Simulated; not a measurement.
## Geometry relaxation, with input and output: BaTiO3

- system: BaTiO3 (5 atoms in the cell)
- method: DFT r2SCAN+U, scalar-relativistic, plane waves, PAW, Ueff = 4 eV on Ti d, no spin polarisation

The structure derives from an entry of the Crystallography Open Database. Figures and captions count atoms from 1; the log counts them from 0 in places.

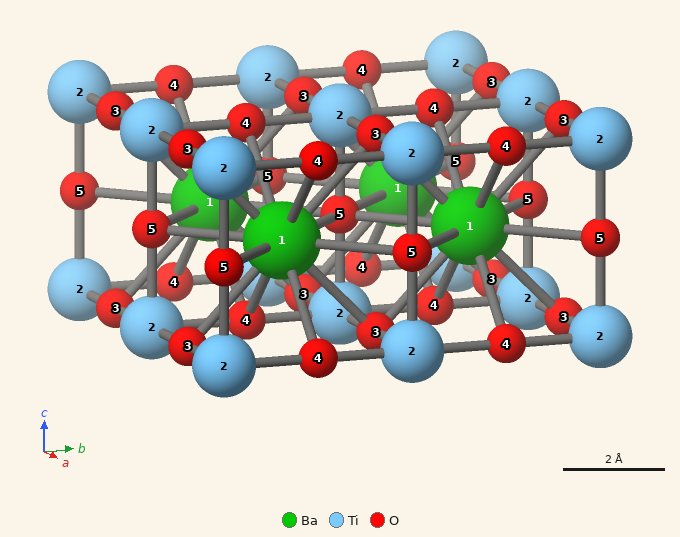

Figure 1. The input geometry (ball-and-stick view of the cell of the calculation, repeated 2 × 2 × 1, seen slightly off an axis; atoms are numbered from 1 in the order of the input). An atom can appear more than once, as a periodic image.

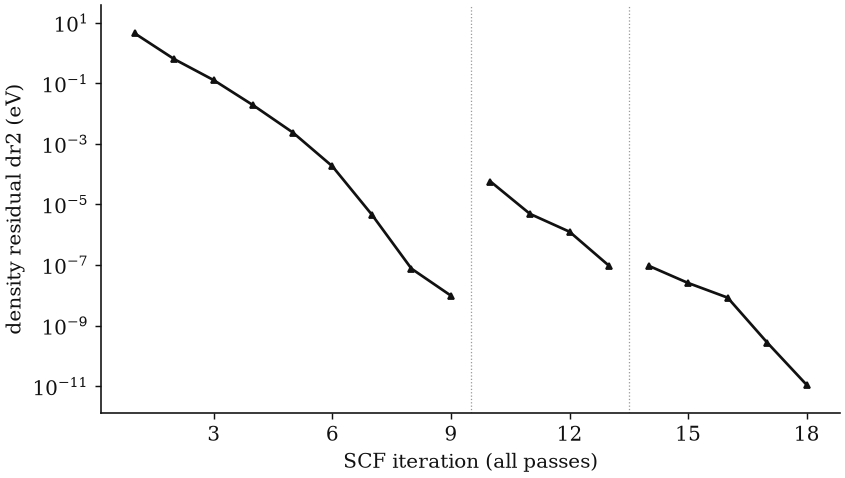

Figure 2. Convergence of the self-consistent field: density residual dr2 against the SCF iteration. The dotted lines part the SCF passes of the relaxation: geometry steps, rejected trials and re-solves on a re-selected basis. The passes take 9, 4 and 5 iterations.

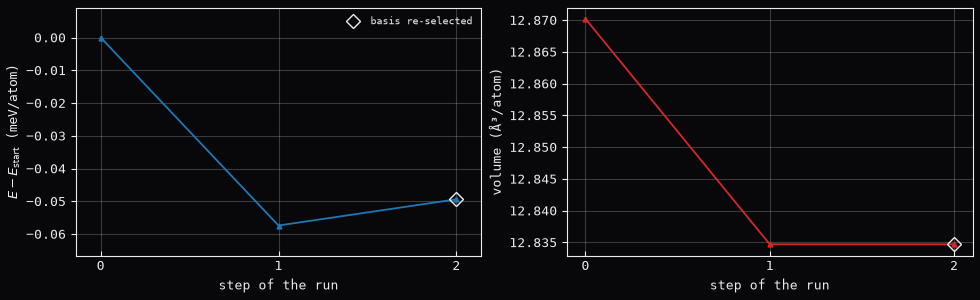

Figure 3. Progress of the relaxation, step by step (the first geometry is step 0 here and step 1 in the log). The atoms keep their places relative to the cell (all moves are under 0.005 Å). Cell: a = b = c 4.007 → 4.004 Å (−0.1 %). Volume −0.3 %. The space group stays Pm-3m (No. 221). After 1 geometry step the energy has fallen by 0.1 meV per atom. All forces vanish by symmetry, so only the cell relaxes. The pressure goes from −0.44 to 0.05 GPa. A last SCF at the same geometry on a re-selected plane-wave basis shifts the energy by +0.0 meV per atom.

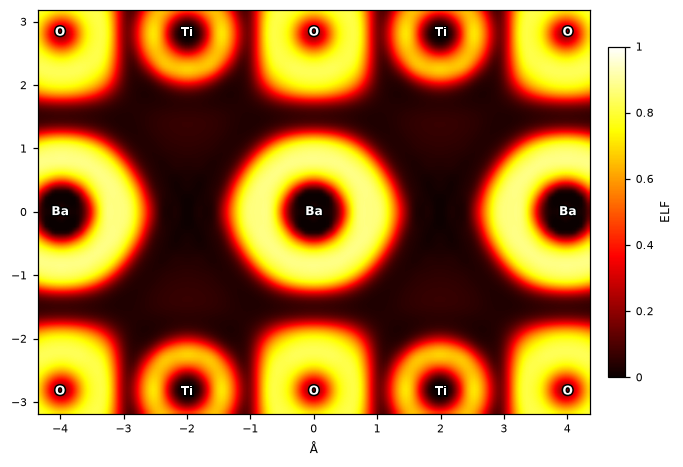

Figure 4. ELF on the (011) plane of the conventional cell. Ti–O (2.00 Å): the ELF is about 0.20 at the midpoint. The strong features right at Ba and Ti lie inside the PAW spheres (semicore, d or f shells) and say nothing about bonding. In a PAW calculation such maps are meaningful between the atoms, not at the nuclei.

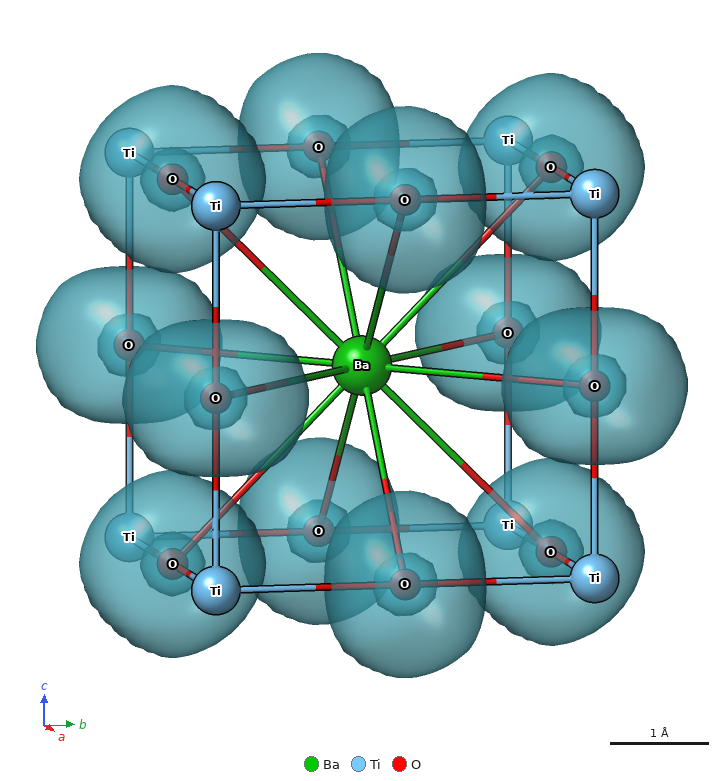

Figure 5. Isosurface of the ELF at 0.65 (cyan), seen slightly off an axis. Core shells and regions of very low density are left out. Sticks mark near contacts. The outline is the cell set on symmetry axes. Profiles from the grid: Ti–O (2.00 Å): the ELF is about 0.20 at the midpoint.

These pictures come from the run below.

Input file:
```yaml
crystal:
  lattice:
    - [4.0073, 0.0, 0.0]
    - [0.0, 4.0073, 0.0]
    - [0.0, 0.0, 4.0073]
  atoms:
    - { symbol: Ba, position: [0.5, 0.5, 0.5] }
    - { symbol: Ti, position: [0.0, 0.0, 0.0] }
    - { symbol: O, position: [0.5, 0.0, 0.0] }
    - { symbol: O, position: [0.0, 0.5, 0.0] }
    - { symbol: O, position: [0.0, 0.0, 0.5] }
basis:
  ecutwfc: 500
kpoints:
  mp_grid: { grid: [6, 6, 6] }
hamiltonian:
  xc: r2scan
  hubbard: { sites: [{ species: Ti, l: d, u_eff: 4.0 }] }
scf:
  occupations: { method: gaussian, width: 0.02 }
output:
  forces: true
  stress: true
  eigenvalues: true
  write_density: true
  write_potential: true
  elf: true
  volumetric_format: npy
relax:
  adjacent_minimum: "off"
  f_tol: 0.005
  max_steps: 80
  cell: { stress_tol: 0.05 }
```

Run as:
```bash
dft run input.yaml --threads 2 --pin off --max-ram 5120MiB --backend cpu --events-out ev --progress --plain --runs-dir out
```

Output:
```
Ba: projections on atomic orbitals take those of the free atom [Kr 4d10] 5s2 5p6 6s2, of charge +0.00 (hamiltonian.pseudopotentials.projection_atoms); the dataset's partial waves leave at most 9.7e-6 of an orbital's norm unspanned inside its sphere
Ti: projections on atomic orbitals take those of the free atom [Ne] 3s2 3p6 3d2 4s2, of charge +0.00 (hamiltonian.pseudopotentials.projection_atoms); the dataset's partial waves leave at most 4.1e-7 of an orbital's norm unspanned inside its sphere
O: projections on atomic orbitals take those of the free atom [He] 2s2 2p4, of charge +0.00 (hamiltonian.pseudopotentials.projection_atoms); the dataset's partial waves leave at most 1.9e-8 of an orbital's norm unspanned inside its sphere
Engine: dft, aarch64-unknown-linux-gnu
Pseudopotentials: kind: paw
Pseudopotential: Ba, paw, valence charge 10, recommended cutoff 500 eV (meta_gga), Ba.paw
Pseudopotential: Ti, paw, valence charge 12, recommended cutoff 500 eV (meta_gga), Ti.paw
Pseudopotential: O, paw, valence charge 6, recommended cutoff 500 eV (meta_gga), O.paw
Functional definition: r2SCAN
  parameter k0 = 0.174
  parameter k1 = 0.065
  parameter a1 = 4.9479
  exchange = r2scan_x(k0 = k0, k1 = k1, a1 = a1)
  correlation = r2scan_c
Crystal: 5 atoms, lattice volume = 64.351 Å³
Basis set: ecut = 500 eV, 1647 PW (Γ), exchange–correlation on 120×120×120 points (64 copies of the dense FFT grid, shifted against one another)
Bands: 25, of which v1, the nominal top of the filled ones, is band 20 counted from 1 (19 counted from 0)
Symmetry: 48 space group operations
Space group: Pm-3m (ITA 221), of the structure as read, at distance tolerance 4.0e-5 Å
k-points: 20 of 216
Non-local potential: Ba, projectors of the file, l = 0: 3, l = 1: 2, l = 2: 2, l = 3: 2
Non-local potential: Ti, projectors of the file, l = 0: 3, l = 1: 2, l = 2: 3, l = 3: 1
Non-local potential: O, projectors of the file, l = 0: 2, l = 1: 2, l = 2: 1
PAW form: soft (Blöchl's): semilocal exchange-correlation on the pseudo side does not see the compensation charge
PAW frozen core: Ba, regenerated for the run's functional (the file was generated under x = pbe(κ = 0.804, μ = 0.2195149727645171), c = pbe(β = 0.06672455060314922))
PAW frozen core: Ti, regenerated for the run's functional (the file was generated under x = pbe(κ = 0.804, μ = 0.2195149727645171), c = pbe(β = 0.06672455060314922))
PAW frozen core: O, regenerated for the run's functional (the file was generated under x = pbe(κ = 0.804, μ = 0.2195149727645171), c = pbe(β = 0.06672455060314922))
PAW one-centre angular grid: Ba, 302 points (default); XC on 160 Gauss nodes
PAW one-centre angular grid: Ti, 590 points (default); XC on 160 Gauss nodes
PAW one-centre angular grid: O, 302 points (default); XC on 160 Gauss nodes
Initial density: superposition of atomic densities (chi_scale 0.1, normalization cell, long waves kept (reshape's long-wave potential 0.00 eV rms))
Initial wavefunctions: pseudopotential atomic-orbital guess
Functional: x = r2scan, c = r2scan; τ floored in thin density (d = 2e-4 eV/Å³)
SCF iter   1: F=—  HF=-10180.895332 eV  |F-HF|=—  |Δ(HF+E_count)|=         —  Δρ=6.94e-2  dr2=4.42e0  dr2_τ=3.71e-1  ethr=3.10e-3  ⟨swp⟩=7.3  Hψ=2711  notcnv=0
preconditioner: auto → Resta (q_TF=auto, 2.520 Å⁻¹)  ε∞=4.7  [insulator: Δε(μ)=4.193 eV  Ē_g=13.177 eV  σ=0.020 eV  W_gap=1.00  n_scr=18 (ndim 8)  ℏωp=25.4 eV  f_vac=0.000  D(μ)=0.00/eV (n_scr^D=0)  ε∞_Penn≈4.7]
SCF iter   2: F=—  HF=-10180.425132 eV  |F-HF|=—  |Δ(HF+E_count)|=   4.70e-1  Δρ=3.45e-2  dr2=6.23e-1  dr2_τ=1.00e-1  ethr=3.10e-3  ⟨swp⟩=3.2  Hψ=1218  notcnv=0  defer=20
SCF iter   3: F=—  HF=-10180.422960 eV  |F-HF|=—  |Δ(HF+E_count)|=   2.17e-3  Δρ=1.37e-2  dr2=1.26e-1  dr2_τ=1.14e-2  ethr=1.56e-3  ⟨swp⟩=2.3  Hψ=768  notcnv=0  defer=20
SCF iter   4: F=—  HF=-10180.434618 eV  |F-HF|=—  |Δ(HF+E_count)|=   1.17e-2  Δρ=5.97e-3  dr2=1.86e-2  dr2_τ=2.87e-3  ethr=3.15e-4  ⟨swp⟩=2.5  Hψ=910  notcnv=0  defer=20
SCF iter   5: F=—  HF=-10180.434705 eV  |F-HF|=—  |Δ(HF+E_count)|=   8.66e-5  Δρ=1.93e-3  dr2=2.36e-3  dr2_τ=1.90e-4  ethr=4.64e-5  ⟨swp⟩=3.5  Hψ=1023  notcnv=0  defer=20
SCF iter   6: F=—  HF=-10180.434599 eV  |F-HF|=—  |Δ(HF+E_count)|=   1.06e-4  Δρ=4.68e-4  dr2=1.81e-4  dr2_τ=1.18e-5  ethr=5.89e-6  ⟨swp⟩=3.0  Hψ=954  notcnv=0  defer=20
SCF iter   7: F=—  HF=-10180.434584 eV  |F-HF|=—  |Δ(HF+E_count)|=   1.51e-5  Δρ=8.67e-5  dr2=4.57e-6  dr2_τ=2.72e-7  ethr=4.51e-7  ⟨swp⟩=1.9  Hψ=535  notcnv=0  defer=20
SCF iter   8: F=—  HF=-10180.434574 eV  |F-HF|=—  |Δ(HF+E_count)|=   9.39e-6  Δρ=1.25e-5  dr2=7.56e-8  dr2_τ=5.94e-9  ethr=2.50e-10  ⟨swp⟩=12.7  Hψ=3927  notcnv=0
SCF iter   9: F=-10180.434574 eV  HF=-10180.434574 eV  |F-HF|=6.82e-9  |Δ(HF+E_count)|=   5.02e-8  Δρ=3.49e-6  dr2=9.69e-9  dr2_τ=3.55e-10  ethr=1.89e-10  ⟨swp⟩=5.2  Hψ=2903  notcnv=0
SCF 1 converged in 9 iterations: F = -10180.434574 eV  dr2 = 9.69e-9
  greatest PAW one-centre occupation: 1.000 electrons in one spin orbital (limit 2), on the Ti atom at site 1 (counted from 0), in its partial waves of l = 0
relax step   1: F+E_penalty+E_count = -10180.43457421 eV  Δ(F+E_penalty+E_count) = +0.000e0 eV  max|allowed force component| = 7.478e-29 eV/Å  Δτ_max = 0.0000 Å  P = -0.443 GPa  Ω = 64.351 Å³  (9 SCF iters, dr2 threshold 1.00e-7 eV, accepted)
Crystal: 5 atoms, lattice volume = 64.173 Å³
Initial density: handed on by an earlier stage of this run
Initial wavefunctions: those handed on with the density
iter 1 solved again at ethr=1.57e-7 eV; its pass at ethr=3.10e-3 eV (dr2=6.27e-5 eV) is discarded
SCF iter   1: F=—  HF=-10180.434644 eV  |F-HF|=—  |Δ(HF+E_count)|=         —  Δρ=3.25e-4  dr2=5.69e-5  dr2_τ=2.15e-4  ethr=1.57e-7  ⟨swp⟩=2.0  Hψ=2615  notcnv=0
preconditioner: auto → Resta (q_TF=auto, 2.522 Å⁻¹)  ε∞=5.3  [insulator: Δε(μ)=2.668 eV  Ē_g=12.583 eV  σ=0.020 eV  W_gap=1.00  n_scr=18 (ndim 8)  ℏωp=26.2 eV  f_vac=0.000  D(μ)=0.00/eV (n_scr^D=0)  ε∞_Penn≈5.3]
SCF iter   2: F=—  HF=-10180.434860 eV  |F-HF|=—  |Δ(HF+E_count)|=   2.16e-4  Δρ=1.14e-4  dr2=4.85e-6  dr2_τ=2.41e-6  ethr=1.42e-7  ⟨swp⟩=2.0  Hψ=895  notcnv=0
SCF iter   3: F=—  HF=-10180.434861 eV  |F-HF|=—  |Δ(HF+E_count)|=   1.05e-6  Δρ=5.91e-5  dr2=1.25e-6  dr2_τ=1.39e-7  ethr=1.22e-9  ⟨swp⟩=9.9  Hψ=3652  notcnv=0
SCF iter   4: F=-10180.434861 eV  HF=-10180.434861 eV  |F-HF|=4.80e-9  |Δ(HF+E_count)|=   5.47e-7  Δρ=1.46e-5  dr2=9.39e-8  dr2_τ=1.03e-8  ethr=1.22e-9  ⟨swp⟩=9.2  Hψ=3442  notcnv=0
SCF 2 converged in 4 iterations: F = -10180.434861 eV  dr2 = 9.39e-8
relax step   2: F+E_penalty+E_count = -10180.43486148 eV  Δ(F+E_penalty+E_count) = -2.873e-4 eV  max|allowed force component| = 3.750e-29 eV/Å  Δτ_max = 0.0000 Å  P = +0.049 GPa  Ω = 64.173 Å³  energy of the carried Pulay correction = +6.834e-5 eV  (4 SCF iters, dr2 threshold 4.90e-7 eV, accepted)
Initial wavefunctions: pseudopotential atomic-orbital guess (no wavefunctions were taken with the density)
iter 1 solved again at ethr=3.87e-8 eV; its pass at ethr=3.10e-3 eV (dr2=1.55e-5 eV) is discarded
SCF iter   1: F=—  HF=-10180.434818 eV  |F-HF|=—  |Δ(HF+E_count)|=         —  Δρ=1.50e-5  dr2=9.42e-8  dr2_τ=1.90e-8  ethr=3.87e-8  ⟨swp⟩=3.0  Hψ=3815  notcnv=0
preconditioner: auto → Resta (q_TF=auto, 2.522 Å⁻¹)  ε∞=5.3  [insulator: Δε(μ)=2.663 eV  Ē_g=12.579 eV  σ=0.020 eV  W_gap=1.00  n_scr=18 (ndim 8)  ℏωp=26.2 eV  f_vac=0.000  D(μ)=0.00/eV (n_scr^D=0)  ε∞_Penn≈5.3]
SCF iter   2: F=—  HF=-10180.434821 eV  |F-HF|=—  |Δ(HF+E_count)|=   2.91e-6  Δρ=7.88e-6  dr2=2.54e-8  dr2_τ=3.57e-9  ethr=2.36e-10  ⟨swp⟩=2.4  Hψ=820  notcnv=0
SCF iter   3: F=—  HF=-10180.434821 eV  |F-HF|=—  |Δ(HF+E_count)|=   9.34e-9  Δρ=4.61e-6  dr2=8.34e-9  dr2_τ=1.23e-9  ethr=6.35e-11  ⟨swp⟩=2.1  Hψ=804  notcnv=0
SCF iter   4: F=—  HF=-10180.434821 eV  |F-HF|=—  |Δ(HF+E_count)|=   4.31e-9  Δρ=7.29e-7  dr2=2.75e-10  dr2_τ=3.74e-11  ethr=2.09e-11  ⟨swp⟩=2.4  Hψ=789  notcnv=0
SCF iter   5: F=-10180.434821 eV  HF=-10180.434821 eV  |F-HF|=3.64e-12  |Δ(HF+E_count)|=  2.55e-11  Δρ=1.51e-7  dr2=1.10e-11  dr2_τ=9.99e-13  ethr=1.00e-12  ⟨swp⟩=6.0  Hψ=2255  notcnv=0
SCF 3 converged in 5 iterations: F = -10180.434821 eV  dr2 = 1.10e-11
relax step   3: F+E_penalty+E_count = -10180.43482129 eV  Δ(F+E_penalty+E_count) = +4.019e-5 eV  max|allowed force component| = 1.620e-29 eV/Å  Δτ_max = 0.0000 Å  P = +0.049 GPa  Ω = 64.173 Å³  stress off target by 4.88e-2 GPa  SCF on the basis re-selected at this cell (its energy is not comparable with the rows above)  (5 SCF iters)
basis re-selected at this cell: Δ(F+E_penalty+E_count) = +4.019e-5 eV, ΔP = -0.000 GPa vs the last step (what re-selecting the basis moved, of the pressure what is left beyond the Pulay correction that the steps carried, after the strain that the cell walked since its last selection, with what the two solves' SCF thresholds leave and, on support functions, any second-order correction that the steps lacked; it is no measure of the basis error at this ecutwfc). This SCF's stress stands 4.88e-2 GPa from its target on what of the cell is left free (relax.cell.stress_tol is 5.00e-2 GPa) and its largest allowed force component is 1.62e-29 eV/Å (relax.f_tol is 5.00e-3 eV/Å): within both
SCF converged after 5 iterations
Free energy (F): -10180.434821 eV
Harris-Foulkes:  -10180.434821 eV  (|F-HF|=3.64e-12)
Internal energy: -10180.434821 eV  (E = F + TS)
E sigma→0 (E₀):  -10180.434821 eV
Fermi energy:    11.485620 eV
--- Per-component energies (eV) ---
  E_band       = -177.085156
  E_kinetic    = 973.222274
  E_local      = -2085.947345  (includes V_loc(G=0)·N_el)
  E_nonlocal   = 197.763048
  E_hartree    = 811.408711
  E_xc         = -475.752784
  E_vxc        = -604.702941  (∫ρ·V_xc dr)
  E_hubbard    = 3.240047  (on-site DFT+U / exact-exchange correction)
  E_vhub       = 2.289360  (the Hubbard potential's part of the band-sum identity)
  E_paw        = -6784.004691  (= ΣΔE_a)
  E_vpaw       = -319.227516  (= ΣTr[D̂ρ^β])
  E_aug_tail   = 0.003040  (compensation charges beyond the density's cutoff)
  E_vtau       = 36.697409  (kinetic-family band-sum trace: ∫τ·v_τ [+ j·A + Jᵃ·Aᵃ] dr)
  E_ewald      = -2820.088258
  E_core_change = -0.278864  (= ΣΔE_core)
  E_smearing   = -0.000000  (= −TS)
  E_closure    = 0.000000  (closes the sum)
  Σ components = -10180.434821   (vs F -10180.434821, Δ=0.00e0)
--- Forces (eV/Å), atoms counted from 1 ---
  atom   1  Ba     0.00000000    -0.00000000    -0.00000000
  atom   2  Ti     0.00000000     0.00000000     0.00000000
  atom   3  O     -0.00000000    -0.00000000    -0.00000000
  atom   4  O      0.00000000     0.00000000     0.00000000
  atom   5  O     -0.00000000    -0.00000000     0.00000000
  max |Σ_I F_I| component: 7.63e-30 eV/Å
--- Stress (GPa, compression-positive) ---
        0.048777      -0.000000       0.000000
       -0.000000       0.048777       0.000000
        0.000000       0.000000       0.048777
  P = ⅓ Tr σ = 0.0488 GPa (0.488 kbar)
--- Band table (eV; the first three rows and the last of 20) ---
  k-point 0: bands = ["-49.8460", "-24.9295", "-24.9295", "-24.9295", "-15.1979", "-7.7270", "-6.9840", "-6.9840", "0.0170", "0.0170", "0.0170", "7.6945", "7.6945", "7.6945", "8.9973", "8.9973", "8.9973", "9.9971", "9.9971", "9.9971", "12.8171", "12.8171", "12.8171", "14.1366", "14.1366"]
  k-point 1: bands = ["-49.8457", "-24.9414", "-24.9290", "-24.9290", "-15.1655", "-7.7425", "-6.9775", "-6.9697", "0.0642", "0.0642", "0.1184", "7.2486", "7.6261", "7.6261", "8.7874", "8.7874", "8.7901", "9.3884", "9.8250", "9.8250", "12.8430", "13.2261", "13.2261", "14.1471", "14.8465"]
  k-point 2: bands = ["-49.8450", "-24.9653", "-24.9281", "-24.9281", "-15.0991", "-7.8454", "-6.9644", "-6.8566", "0.1625", "0.1625", "0.3191", "6.3990", "7.4113", "7.4113", "8.4246", "8.5336", "8.5336", "8.5588", "9.5245", "9.5245", "12.8961", "13.9433", "13.9433", "14.1621", "15.8552"]
  k-point 19: bands = ["-49.8436", "-24.9724", "-24.9724", "-24.9724", "-14.9116", "-6.8460", "-6.8460", "-6.8460", "-0.6517", "-0.6517", "-0.6517", "5.4249", "6.1992", "6.1992", "7.9296", "7.9296", "7.9296", "10.1541", "10.1541", "10.1541", "14.8540", "14.8540", "14.8540", "17.5649", "17.5649"]
Occupation matrices written to [file]
--- Relaxed structure (2 steps of the walk, 2 accepted, 1 SCFs on fresh bases) ---
  F+E_penalty+E_count = -10180.43482129 eV   max|allowed force component| = 1.620e-29 eV/Å   (the final SCF, on the basis selected at the relaxed cell)
  cell:  # Å, volume = 64.1735 Å³
    - [4.003610602773936, 0.0, 0.0]
    - [-3.209883240645393e-35, 4.003610602773936, 0.0]
    - [3.209883240645393e-35, 0.0, 4.003610602773936]
  atoms:
    - { symbol: Ba, position: [0.49999999999999994, 0.49999999999999994, 0.49999999999999994] }
    - { symbol: Ti, position: [-1.9824971977634182e-35, -1.802270179784926e-36, -2.0025224219832507e-36] }
    - { symbol: O, position: [0.49999999999999994, -3.804792601768177e-36, 0.0] }
    - { symbol: O, position: [3.824817825988008e-35, 0.49999999999999994, 0.0] }
    - { symbol: O, position: [2.0225476462030835e-35, 2.2027746641815754e-36, 0.49999999999999994] }
```

Trajectory as extended XYZ (Å, eV, eV/Å), 3 frames, from step=1 to step=3:
```
5
Lattice="4.0073 0.0000 0.0000 0.0000 4.0073 0.0000 0.0000 0.0000 4.0073" Properties=species:S:1:pos:R:3:forces:R:3 step=1 energy=-10180.43457 pressure_GPa=-0.44
Ba    2.0036    2.0036    2.0036    0.0000   0.0000   0.0000
Ti    0.0000    0.0000    0.0000    0.0000   0.0000   0.0000
O     2.0036    0.0000    0.0000    0.0000   0.0000   0.0000
O     0.0000    2.0036    0.0000    0.0000   0.0000   0.0000
O     0.0000    0.0000    2.0036    0.0000   0.0000   0.0000
5
Lattice="4.0036 0.0000 0.0000 0.0000 4.0036 0.0000 0.0000 0.0000 4.0036" Properties=species:S:1:pos:R:3:forces:R:3 step=2 energy=-10180.43486 pressure_GPa=0.05
Ba    2.0018    2.0018    2.0018    0.0000   0.0000   0.0000
Ti    0.0000    0.0000    0.0000    0.0000   0.0000   0.0000
O     2.0018    0.0000    0.0000    0.0000   0.0000   0.0000
O     0.0000    2.0018    0.0000    0.0000   0.0000   0.0000
O     0.0000    0.0000    2.0018    0.0000   0.0000   0.0000
5
Lattice="4.0036 0.0000 0.0000 0.0000 4.0036 0.0000 0.0000 0.0000 4.0036" Properties=species:S:1:pos:R:3:forces:R:3 step=3 energy=-10180.43482 pressure_GPa=0.05
Ba    2.0018    2.0018    2.0018    0.0000   0.0000   0.0000
Ti    0.0000    0.0000    0.0000    0.0000   0.0000   0.0000
O     2.0018    0.0000    0.0000    0.0000   0.0000   0.0000
O     0.0000    2.0018    0.0000    0.0000   0.0000   0.0000
O     0.0000    0.0000    2.0018    0.0000   0.0000   0.0000
```

Summary:

| quantity | value |
| --- | --- |
| outcome | converged |
| space group (tolerance 0.01 Å) | Pm-3m (221) |
| electrons treated | 40 |
| free energy | −10180.4348 eV |
| Fermi energy | 11.486 eV |
| gap on the k-point mesh | 2.66 eV |
| pressure | 0.05 GPa |
| final volume | 64.17 Å³ |
| largest force (length of the vector) at the end | under 0.001 eV/Å |
| final cell | a = 4.004 Å, b = 4.004 Å, c = 4.004 Å, α = 90.00°, β = 90.00°, γ = 90.00° |
| hardware | 2 threads of Arm Neoverse V2, 24 GiB of memory available, shared host |
| wall time | 9.4 s (CPU time 18 s) |
| peak memory | 0.53 GiB |
